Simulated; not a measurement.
The coordinates of a crystal:

```xyz
10
Lattice="2.4650 0.0000 0.0000 -1.2325 2.1347 0.0000 0.0000 0.0000 28.4769" Properties=species:S:1:pos:R:3 pbc="T T T"
C     0.0000    0.0000    7.5000
C     1.2325    0.7116    7.5000
C     0.0000    0.0000   10.8692
C     0.0000    1.4232   10.8692
C     0.0000    0.0000   14.2384
C     1.2325    0.7116   14.2384
C     0.0000    0.0000   17.6076
C     0.0000    1.4232   17.6076
C     0.0000    0.0000   20.9769
C     1.2325    0.7116   20.9769
```

Say what kind of structure these coordinates give.

Answer. The element is carbon. The cell holds ten atoms. Around each C lie three C in a trigonal planar arrangement at 1.42 Å. The contacts within bonding distance build C layers parallel to (001).

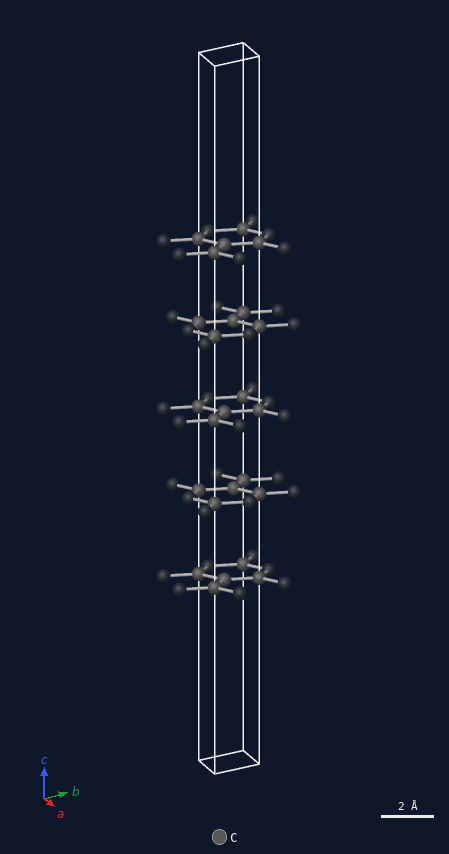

View slightly off an axis, drawn as a ball-and-stick model. Lines trace the edges of the simulation cell. Outside the box, the atoms bonded to those within are drawn, in fainter colours.

It goes back to a structure based on an entry of the Crystallography Open Database, from which, or from its relaxed cell, a slab was cut. Earlier steps of the study may have refined or changed the cell and positions. It was run through an electronic-structure code as a DFT input.

Cost: the PBE+D3(BJ) single point behind this (10 atoms in its input) took 24 s (wall time) on one thread of Intel Xeon Platinum 8259CL (Skylake/Cascade Lake), with a peak memory of 0.44 GiB. Launch command: `dft run input.yaml --threads 1 --pin off --max-ram 2560MiB --backend cpu --events-out ev --progress --plain --runs-dir out`. The host was shared, so the time is rough. The program was a development build.
